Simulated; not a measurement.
The input:

```yaml
crystal:
  lattice:
    - [5.1340115123, 0.0, 0.0]
    - [0.0, 3.59888445, 0.0]
    - [-1.205881944, 0.0, 9.0894540011]
  atoms:
    - { symbol: Hf, position: [0.71441515, 0.25, 0.34864046] }
    - { symbol: Hf, position: [0.28558485, 0.75, 0.65135954] }
    - { symbol: S, position: [0.47284278, 0.75, 0.17804855] }
    - { symbol: S, position: [0.52715722, 0.25, 0.82195145] }
    - { symbol: S, position: [0.76229764, 0.75, 0.55190101] }
    - { symbol: S, position: [0.23770236, 0.25, 0.44809899] }
    - { symbol: S, position: [0.12427096, 0.25, 0.82181522] }
    - { symbol: S, position: [0.87572904, 0.75, 0.17818478] }
hamiltonian:
  xc: pbesol
  pseudopotentials: { kind: paw }
kpoints:
  mp_grid: { grid: [5, 7, 3] }
  band_path:
    path:
      - [[0.0, 0.0, 0.0], [0.0, 0.0, 0.5], [-0.4713328177, 0.0, 0.6107071406], [-0.5, 0.0, 0.5], [-0.5, 0.5, 0.5], [-0.5286671823, 0.5, 0.3892928594], [-0.5, 0.5, 0.0], [-0.5, 0.0, 0.0], [-0.5286671823, 0.0, 0.3892928594]]
      - [[-0.4713328177, 0.5, 0.6107071406], [0.0, 0.5, 0.5], [0.0, 0.5, 0.0]]
      - [[0.0, 0.0, 0.5], [0.0, 0.5, 0.5]]
    npoints: 10
scf:
  occupations: { method: fermi_dirac, width: 0.05 }
  n_extra_bands: 20
output:
  forces: true
  stress: true
  eigenvalues: true
  fatbands: true
```

System: HfS₃, space group P2_1/m, 8 atoms in the cell.

Method: PBEsol, built-in PAW, no spin polarisation, no spin-orbit coupling, 5×7×3 k mesh, 420 eV cutoff.

Predict the main features of the band structure. The path is Γ–Y–H–C–E–M1–A–X–H1|M–D–Z|Y–D.

The material is gapped. The gap along this path is 1.00 eV, from the valence-band top at Γ to the conduction-band bottom at Y; the smallest direct gap, at Y, is only slightly larger at 1.03 eV. At Γ the lowest conduction band lies only 0.07 eV higher. At Y the top valence band lies only 0.02 eV lower. The top valence level at Γ is a single band, not degenerate (spin aside). The next level lies only 0.12 eV lower. The top valence band spans 1.1 eV and the lowest conduction band 2.6 eV. The direct gaps are 2.88 eV at E, 2.89 eV at M1 and 4.40 eV at D.

Spin-orbit coupling is left out, which matters for Hf. The PAW data sets were made with another functional. LDA, GGA and most meta-GGA functionals understate gaps. The cell is a database's computed one. In reduced coordinates of the cell that was run, Y is (0, 0, 0.5), H is (−0.471, 0, 0.611), C is (−0.5, 0, 0.5), E is (−0.5, 0.5, 0.5), M1 is (−0.529, 0.5, 0.389), A is (−0.5, 0.5, 0), X is (−0.5, 0, 0), H1 is (−0.529, 0, 0.389), M is (−0.471, 0.5, 0.611), D is (0, 0.5, 0.5) and Z is (0, 0.5, 0).

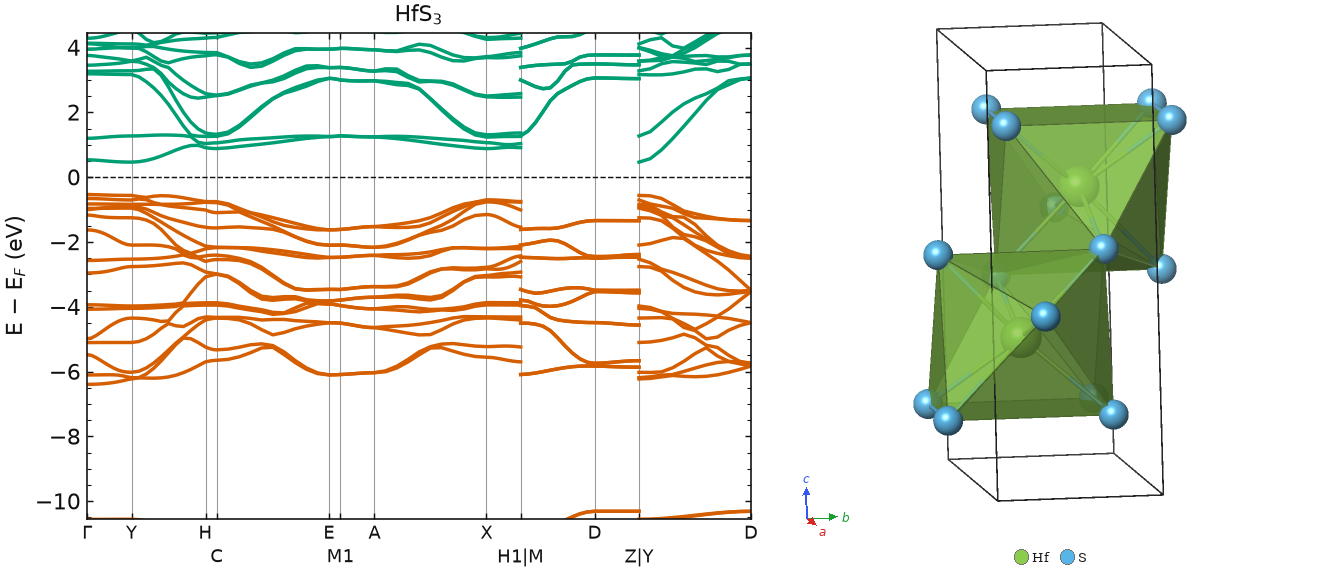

Band structure, beside the structure. Energies are counted from the Fermi level.

The PBEsol band structure behind this (8 atoms in its input) took 24 s of wall time on 4 threads of Arm Neoverse V1, with a peak memory of 0.87 GiB. Launch command: `dft run input.yaml --threads 4 --pin off --max-ram 11264MiB --backend cpu --events-out ev --progress --plain --runs-dir out`. The host was shared, and the program was a development build.
